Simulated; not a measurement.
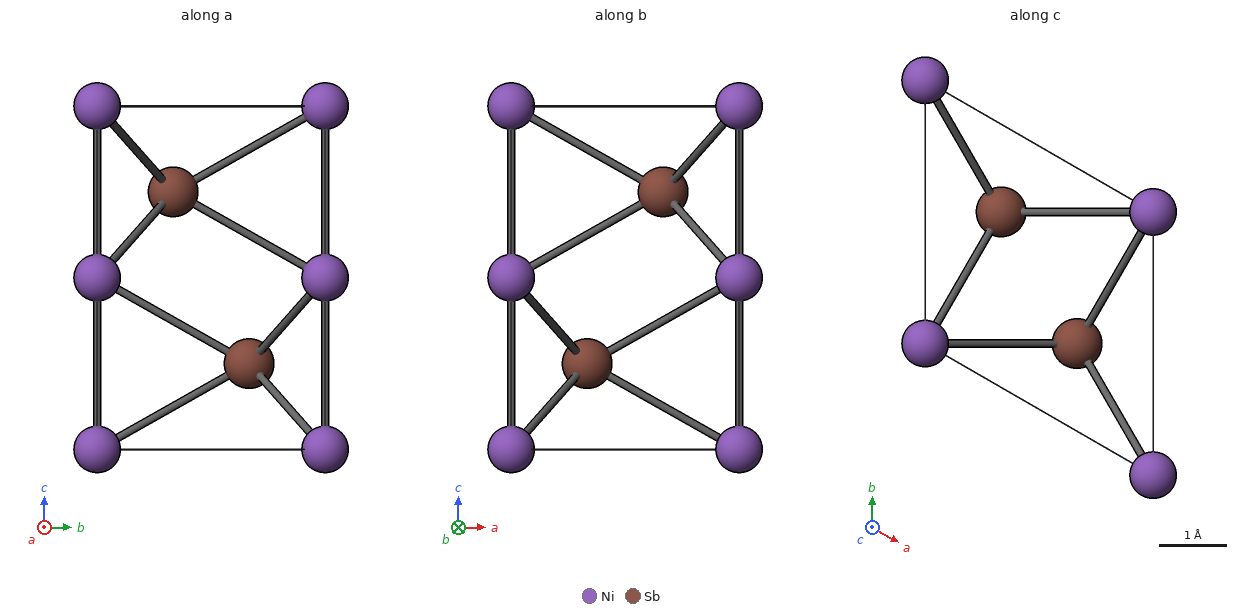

Structure drawing (ball-and-stick), viewed along the a axis, along the b axis and along the c axis. The conventional unit cell is drawn as a box.

Cell parameters: a = 3.940 Å, b = 3.940 Å, c = 5.140 Å, α = 90.00°, β = 90.00°, γ = 120.00°.

Counted as bonded: Ni–Ni up to 2.96 Å, Ni–Sb up to 3.29 Å (cut-off distances).

The composition is NiSb.

Identify the space group.

P6_3/mmc (No. 194), with Ni on 2a and Sb on 2c.

To which atoms is each Sb bonded?

Each Sb has six Ni at about 2.6 Å.

What extended units do the bonds make?

The bonds build a three-dimensional framework.

Provenance: a structure as deposited in the Crystallography Open Database. Earlier steps of the study may have refined or changed the cell and positions. It was the input of a calculation with the program.

Run time: the RPBE single point behind this (4 atoms in its input) took 2.1 s (wall time) on one thread (processor not recorded). The program was a development build.
